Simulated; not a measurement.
System: rocksalt YSb, space group Fm-3m (No. 225), 2 atoms in the primitive cell; cubic a = 6.190 Å. A Hubbard U on Y d is varied. Method: PBEsol, built-in PAW, no spin polarisation, no spin-orbit coupling, 8×8×8 k mesh, 420 eV cutoff, Fermi-Dirac smearing of 0.05 eV.

How will the gap change from U = 0 to 8 eV?

At U = 0 eV there is no gap on the mesh; one opens between U = 4 and 5 eV and reaches 1.52 eV at U = 8 eV. It grows by about 0.39 eV for each eV of U.

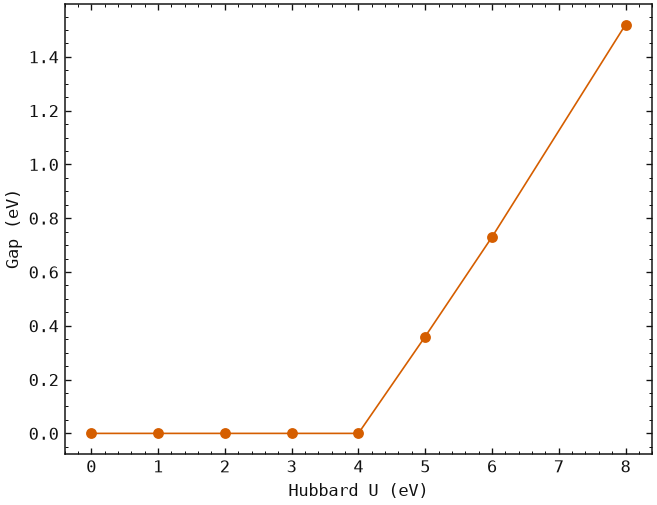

Band gap on the k mesh against U.

```
U (eV)  gap (eV)
     0      none
     1      none
     2      none
     3      none
     4      none
     5      0.36
     6      0.73
     8      1.52
```

Spin-orbit coupling is left out, which matters for Sb. The PAW data sets were made with another functional. The size of a U depends on the program's projectors, so values don't carry over to other programs.

Wall-clock times with 2 atoms in the input: PBEsol+U band structure (7 runs), 3.7 to 5.1 s each; PBEsol band structure, 4.2 s. They ran on 2 threads of Arm Neoverse V1. This isn't a like-for-like benchmark. The hosts were shared, and the program was a development build.
